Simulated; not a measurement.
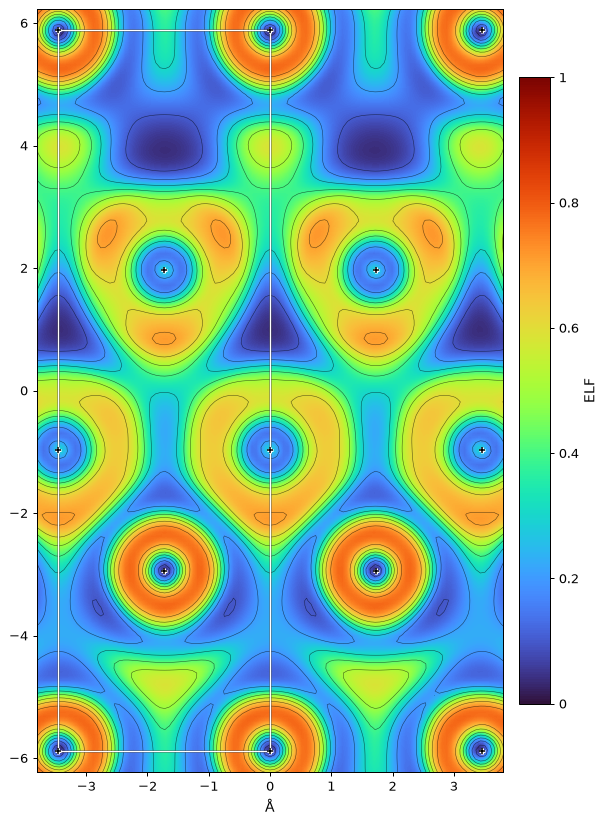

The electron localisation function on a plane through atoms (crosses mark nuclei in the plane).

Level of theory: DFT r2SCAN, scalar-relativistic, plane waves, PAW.

Candidates:
A. As3P13, a = 6.87 Å, b = 6.91 Å, c = 7.25 Å, α = 68.69°, β = 68.85°, γ = 75.69°. Space group P1; a generated structure, not necessarily the stable one; not relaxed (largest force 0.5 eV/Å); computed pressure about 3 GPa in this cell.
B. NbAs, a = 3.46 Å, b = 3.46 Å, c = 11.77 Å, α = 90.00°, β = 90.00°, γ = 90.00°. Space group I4₁md.

Which candidate gave the map?

Answer. Candidate B: NbAs on the (100) plane of the conventional cell, which holds Nb and As. Nb–As (2.62 Å): the ELF is about 0.40 at the midpoint.

Of two timed runs behind this (inputs of 4 to 16 atoms), the shorter took 90 s of wall time and the longer 7.6 min, on 4 threads of Arm Neoverse V1 or Intel Xeon Platinum 8488C (Sapphire Rapids). The hosts were shared, and the program was a development build.
